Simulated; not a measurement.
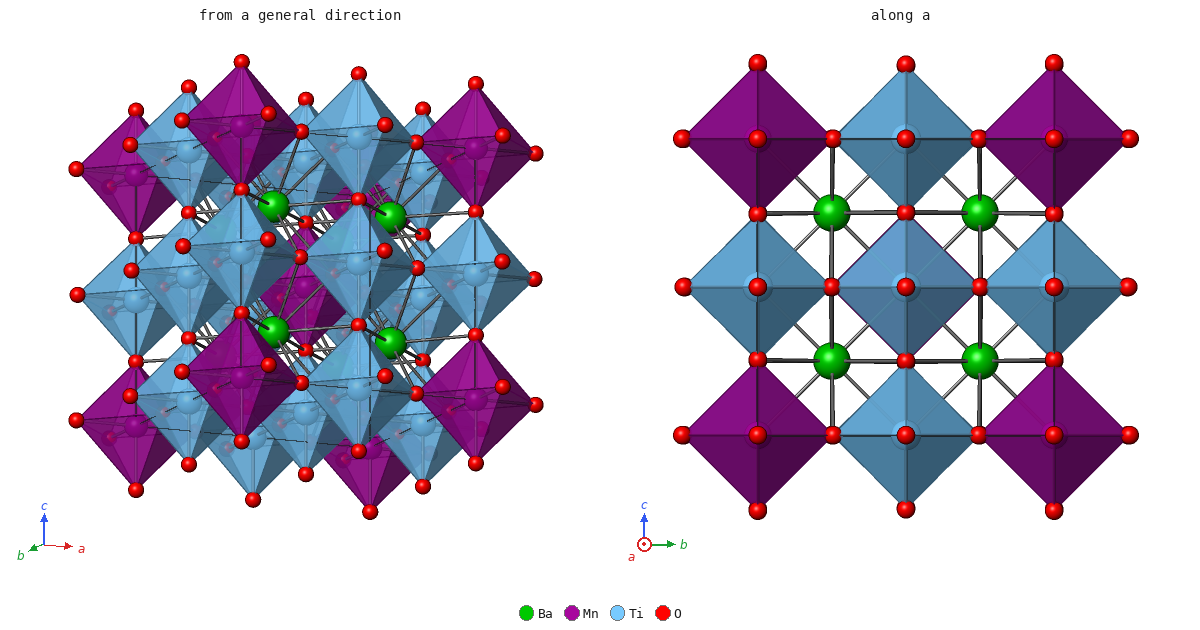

Polyhedral drawing of the structure, looking from a general direction and along the a axis. The parallelepiped is the conventional unit cell. Some atoms of the next cells are drawn as well.

The box has a = 8.01 Å, b = 8.01 Å, c = 8.01 Å, α = 90.00°, β = 90.00°, γ = 90.00°.

The composition is Ba$_{4}$Ti$_{3}$MnO$_{12}$.

### Lattice type?

Body-centred cubic.

### What lies around Ba?

Each Ba has twelve O in a cuboctahedral arrangement at about 2.8 Å.

### Give the coordination environment of Mn.

Each Mn has six O in an octahedral arrangement at about 2.0 Å.

### What kind of network do the bonds form?

The bonds build a three-dimensional framework.

### How do the coordination polyhedra connect to each other, and what are they?

The polyhedra are MnO6 octahedra and TiO6 octahedra; they share corners.

Origin of the cell: a structure as deposited in the Crystallography Open Database, repeated into a supercell with a point defect put in. The atoms were relaxed in a fixed cell with the program, DFT, PBE, plane-wave PAW, scalar-relativistic.

Time and hardware: the run behind this (20 atoms in its input) took 5 min (wall time) on one thread of Arm Neoverse V2, with a peak memory of 0.88 GiB. The command was `dft run input.yaml --threads 1 --pin off --max-ram 3072MiB --backend cpu --events-out ev --progress --plain --runs-dir out`. The host was shared, so the time is rough. The program was a development build.
